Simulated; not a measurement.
**GaNi: 5 runs along one coordinate**

System: GaNi (Pm-3m, 2 atoms in the cell).
Method: Kohn-Sham DFT of a periodic cell, PBE, built-in PAW, spin-polarised.

The 5 runs differ only in the geometry, by an even scaling of the cell at fixed fractional positions. The structure derives from an entry of the Crystallography Open Database.

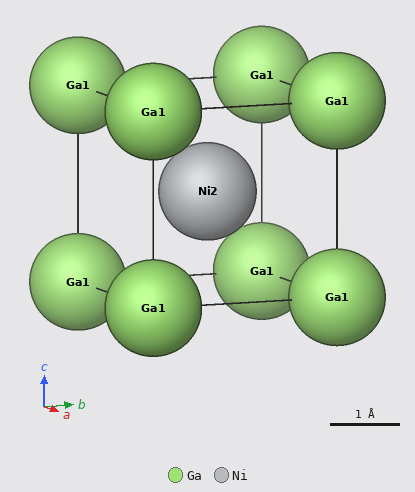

Figure 1. The structure of run 3 (spheres-only view of the cell of the calculation, seen slightly off an axis; atoms are numbered from 1 in the order of the input).

**Input of run 3**
```yaml
crystal:
  lattice:
    - [2.9051131398, 0.0, 0.0]
    - [0.0, 2.9051131398, 0.0]
    - [0.0, 0.0, 2.9051131398]
  atoms:
    - { symbol: Ga, position: [0.0, 0.0, 0.0] }
    - { symbol: Ni, position: [0.5, 0.5, 0.5], spin: 1.0 }
hamiltonian:
  xc: pbe
  pseudopotentials: { kind: paw }
magnetization:
  spin_polarized: true
kpoints:
  mp_grid: { grid: [9, 9, 9] }
scf:
  occupations: { method: fermi_dirac, width: 0.05 }
output:
  forces: true
  stress: true
  eigenvalues: true
```

Command:
```bash
dft run input.yaml --threads 2 --pin off --max-ram 5120MiB --backend cpu --events-out ev --progress --plain --runs-dir out
```

Run 4 differs from it as follows:
```diff
-    - [2.9051131398, 0.0, 0.0]
-    - [0.0, 2.9051131398, 0.0]
-    - [0.0, 0.0, 2.9051131398]
+    - [2.9239780394, 0.0, 0.0]
+    - [0.0, 2.9239780394, 0.0]
+    - [0.0, 0.0, 2.9239780394]
```

**Results, with one run withheld**

| run | volume per atom (Å³) | free energy per atom, from the lowest run given (meV) | pressure (GPa) |
| --- | --- | --- | --- |
| 1 | 11.298 | 58.08 | 18.39 |
| 2 | 12.019 | 5.76 | 5.58 |
| 3 | 12.259 | 0.00 | 2.19 |
| 4 | 12.499 | ? | ? |
| 5 | 12.740 | 2.35 | −3.54 |

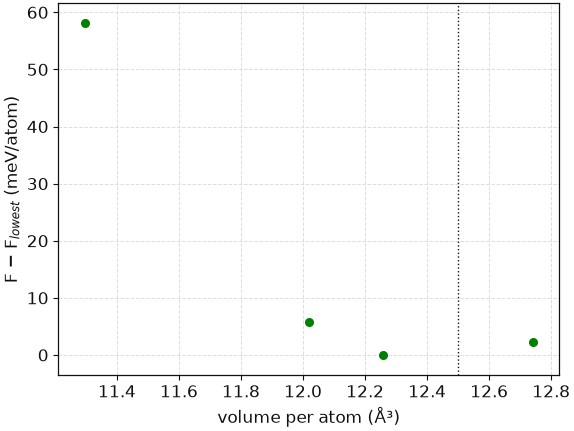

Figure 2. Free energy per atom of the runs given; the dotted line marks run 4.

What should run 4 give?

A quadratic polynomial in V^(−2/3) (the Birch–Murnaghan form), fitted to the 4 runs given, misses them by at most 0.07 meV per atom. With x = V^(−2/3) − 0.19015 Å⁻², it reads F = 4.4385 + 2999.6 x + 3.9497e+05 x² (meV per atom). At run 4 it gives −1.07 meV per atom, and the run itself gives −0.96. The slope of the fit gives a pressure −dF/dV of −0.85 GPa there, and the run prints −0.84 GPa. The fit has its minimum at 12.431 Å³ per atom, where V d²F/dV² gives 157 GPa: the bulk modulus at this level, since symmetry fixes the shape and the positions.

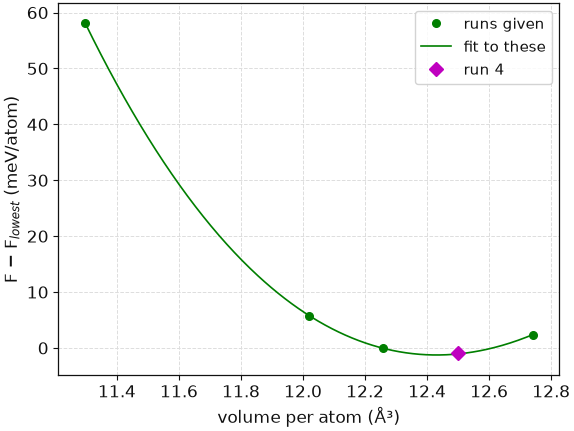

Figure 3. The fit and the withheld run.

**Output, shortened to warnings, some set-up lines, iterations and results (run 4)**
```
WARN: the starting moments were not kept: the SCF closed with an absolute magnetisation of 5.4e-7 μB, where they sum to 1 μB in size (1 site). That is at most 0.1 of that sum. Measured as dr2_m measures the in/out step, that magnetisation stands 5.4e-13 eV from none, at or under the dr2_threshold of 1.0e-7 eV: it is no larger than a step whose dr2_m would equal this threshold. The system may hold …
Basis set: ecut = 420 eV, 461 PW (Γ), exchange–correlation on 40×40×40 points (8 copies of the dense FFT grid, shifted against one another)
Symmetry: 48 space group operations
k-points: 35 of 729
Initial density: superposition of atomic densities (chi_scale 0.1, normalization cell)
[...]
SCF iter   1: F=—  HF=-9621.693687 eV  |F-HF|=—  |Δ(HF+E_count)|=         —  Δρ=7.21e-2 (↑6.65e-2 ↓7.21e-2)  dr2=4.00e-1  dr2_m=1.02e0  M=0.246 μB ∫|m|=0.277 μB  β_m=0.30  …
SCF iter   2: F=—  HF=-9622.230377 eV  |F-HF|=—  |Δ(HF+E_count)|=   5.37e-1  Δρ=7.48e-2 (↑4.12e-2 ↓7.48e-2)  dr2=5.51e-1  dr2_m=7.14e-1  M=0.171 μB ∫|m|=0.185 μB  β_m=0.65  …
SCF iter   3: F=—  HF=-9623.683780 eV  |F-HF|=—  |Δ(HF+E_count)|=    1.45e0  Δρ=6.42e-2 (↑6.42e-2 ↓2.18e-2)  dr2=1.13e0  dr2_m=1.15e-1  M=0.117 μB ∫|m|=0.124 μB  β_m=0.59  …
SCF iter   4: F=—  HF=-9623.480543 eV  |F-HF|=—  |Δ(HF+E_count)|=   2.03e-1  Δρ=1.09e-2 (↑1.04e-2 ↓1.09e-2)  dr2=8.78e-2  dr2_m=1.46e-4  M=0.005 μB ∫|m|=0.008 μB  β_m=0.50  …
SCF iter   5: F=—  HF=-9623.438576 eV  |F-HF|=—  |Δ(HF+E_count)|=   4.20e-2  Δρ=1.72e-3 (↑1.72e-3 ↓1.28e-3)  dr2=8.38e-4  dr2_m=2.08e-4  M=0.001 μB ∫|m|=0.005 μB  β_m=0.61  …
SCF iter   6: F=—  HF=-9623.441169 eV  |F-HF|=—  |Δ(HF+E_count)|=   2.59e-3  Δρ=1.50e-3 (↑1.50e-3 ↓3.57e-4)  dr2=3.94e-4  dr2_m=1.41e-4  M=0.003 μB ∫|m|=0.004 μB  β_m=0.80  …
SCF iter   7: F=—  HF=-9623.441519 eV  |F-HF|=—  |Δ(HF+E_count)|=   3.50e-4  Δρ=1.61e-3 (↑1.32e-3 ↓1.61e-3)  dr2=1.40e-3  dr2_m=5.59e-6  M=-0.000 μB ∫|m|=0.001 μB  β_m=0.75  …
SCF iter   8: F=—  HF=-9623.441419 eV  |F-HF|=—  |Δ(HF+E_count)|=   1.00e-4  Δρ=6.61e-4 (↑3.64e-4 ↓6.61e-4)  dr2=1.92e-4  dr2_m=5.50e-6  M=-0.000 μB ∫|m|=0.001 μB  β_m=0.88  …
SCF iter   9: F=—  HF=-9623.441446 eV  |F-HF|=—  |Δ(HF+E_count)|=   2.72e-5  Δρ=3.04e-5 (↑3.04e-5 ↓2.07e-5)  dr2=4.41e-7  dr2_m=1.48e-8  M=-0.000 μB ∫|m|=0.000 μB  β_m=0.94  …
SCF iter  10: F=—  HF=-9623.441446 eV  |F-HF|=—  |Δ(HF+E_count)|=   4.77e-7  Δρ=2.14e-5 (↑2.44e-6 ↓2.14e-5)  dr2=8.43e-8  dr2_m=2.80e-8  M=-0.000 μB ∫|m|=0.000 μB  β_m=0.91  …
SCF iter  11: F=—  HF=-9623.441446 eV  |F-HF|=—  |Δ(HF+E_count)|=   6.45e-9  Δρ=5.42e-6 (↑9.16e-7 ↓5.42e-6)  dr2=7.03e-9  dr2_m=1.25e-9  M=-0.000 μB ∫|m|=0.000 μB  β_m=0.84  …
SCF iter  12: F=—  HF=-9623.441446 eV  |F-HF|=—  |Δ(HF+E_count)|=  1.07e-10  Δρ=4.86e-7 (↑5.31e-8 ↓4.86e-7)  dr2=4.39e-11  dr2_m=1.23e-11  M=-0.000 μB ∫|m|=0.000 μB  β_m=0.88 …
SCF iter  13: F=-9623.441446 eV  HF=-9623.441446 eV  |F-HF|=1.46e-11  |Δ(HF+E_count)|=  3.64e-12  Δρ=1.80e-7 (↑1.80e-7 ↓1.05e-7)  dr2=1.56e-11  dr2_m=3.59e-13  M=-0.000 μB …
SCF 1 converged in 13 iterations: F = -9623.441446 eV  dr2 = 1.56e-11
WARN: the starting moments were not kept: the SCF closed with an absolute magnetisation of 5.4e-7 μB, where they sum to 1 μB in size (1 site). That is at most 0.1 of that sum. Measured as dr2_m measures the in/out step, that magnetisation stands 5.4e-13 eV from none, at or under the dr2_threshold …
SCF converged after 13 iterations
Magnetization: -0.0000 μB (15.5000 up, 15.5000 down)
Absolute magnetization: 0.0000 μB (∫|ρ↑−ρ↓|, with the PAW one-centre terms)
Spin contamination: 0.0000 ħ² per cell (⟨S²⟩ above its minimum at these occupations)
Per-site moments (μB) at R_I (Å): [(-3.160907753044458e-8, 1.0445486956691392), (-3.8960759909144274e-7, 1.0445486956691392)]
Free energy (F): -9623.441446 eV
Harris-Foulkes:  -9623.441446 eV  (|F-HF|=1.46e-11)
Internal energy: -9623.431043 eV  (E = F + TS)
E sigma→0 (E₀):  -9623.436244 eV
Entropy (-TS):   -0.010403 eV (-5.201 meV/atom)
Fermi energy:    15.917559 eV
--- Per-component energies (eV) ---
  E_band       = -284.432812
  E_kinetic    = 401.955478
  E_local      = -5251.686919  (includes V_loc(G=0)·N_el)
  E_nonlocal   = 1066.373932
  E_hartree    = 2307.754726
  E_xc         = -154.225414
  E_vxc        = -167.954070  (∫ρ·V_xc dr)
  E_paw        = -3625.184606  (= ΣΔE_a)
  E_vpaw       = -948.630781  (= ΣTr[D̂ρ^β])
[...]
```

The program warns: starting moments were lost or changed.

Run times: 5 timed runs behind this (PBE single point; inputs of 2 atoms) needed 2.9 to 3.9 s of wall time each (median 3.8 s), on 2 threads of Intel Xeon at 2.7 GHz. The hosts were shared with other jobs. The program was a development build.
